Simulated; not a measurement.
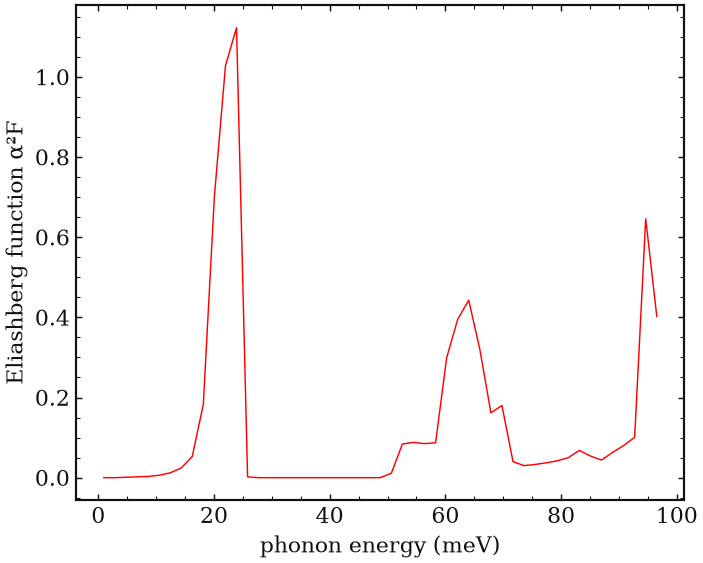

The plot gives the computed Eliashberg function α²F against phonon energy.

How it was computed, with an electronic-structure code: plane-wave density functional theory, PAW datasets, Methfessel-Paxton smearing 0.2 eV: Eliashberg function alpha2F from a displaced supercell, averaged over each step of the axis. Level: PBE, no spin polarisation.

Q: For which of these solids was it computed?
A. Te₂Pt, P-3m1 (No. 164), 26.1 Å³/atom
B. WC, P-6m2 (No. 187), 10.5 Å³/atom
C. NbB₂, P6/mmm (No. 191), 9.3 Å³/atom

A: C, NbB₂: Eliashberg function α²F from 0.000 to 1.123. The others give: WC, Eliashberg function α²F from 0.000 to 0.269; Te₂Pt, Eliashberg function α²F from 0.000 to 0.373.

For NbB₂, limits of the calculation: not converged in the fine mesh; small supercell, couplings not converged in it.

For Te₂Pt, limits of the calculation: no spin-orbit coupling, which matters for these elements; not converged in the fine mesh; small supercell, couplings not converged in it.

For WC, limits of the calculation: no spin-orbit coupling, which matters for these elements; not converged in the fine mesh; small supercell, couplings not converged in it.

Run times: 3 timed runs behind this (PBE phonon) took 75 s to 5 min of wall time each, on 8 threads of various AMD EPYC, Arm Neoverse and Intel Xeon processors. Launch command: `dft run input.yaml --threads 8 --pin off --max-ram 15360MiB --backend cpu --events-out ev --progress --plain --runs-dir out`. The hosts were shared, so the times are rough. The program was a development build.
